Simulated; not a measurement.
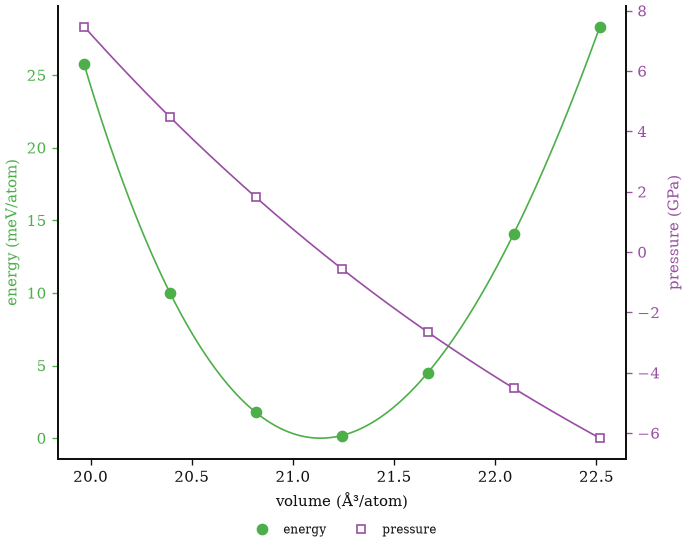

Caption: Energy and pressure against volume for PtSeS, space group P3m1 (No. 156).

A third-order Birch–Murnaghan fit gives V0 = 21.14 Å³/atom, B0 = 114 GPa and B′ = 4.9. The energy is 25.75 meV/atom at volume 19.97 Å³/atom and 28.31 meV/atom at 22.52 Å³/atom; the lowest computed point is at volume 21.24 Å³/atom (0.18 meV/atom), and no other minimum shows. The pressure falls from 7.47 GPa at volume 19.97 Å³/atom to −6.17 GPa at 22.52 Å³/atom, and changes sign near 21.14 Å³/atom.

Method: all-electron LAPW DFT, no spin polarisation; energies at scaled volumes of the given cell, shape and fractions fixed, counted from the fit's minimum, third-order Birch-Murnaghan fit. Level: PBE.

```csv
setting,value
k mesh,8×8×5
occupations,Fermi–Dirac
smearing width,0.05 eV
potentials,"all electron LAPW, scalar relativistic"
program settings,basis error eV/atom 0.001
```

Cell as given: a = 3.682 Å, b = 3.682 Å, c = 5.426 Å, α = 90.00°, β = 90.00°, γ = 120.00°; 3 atoms.

Note: spin-orbit coupling left out, heavy elements; shape and atomic fractions are frozen while scaling, which makes layered, chain and framework solids too stiff.

Timing: the PBE equation of state behind this (3 atoms in its input) took 3.9 min of wall time on 2 threads of Arm Neoverse V2. The host was shared, so the time is rough. The program was a development build.
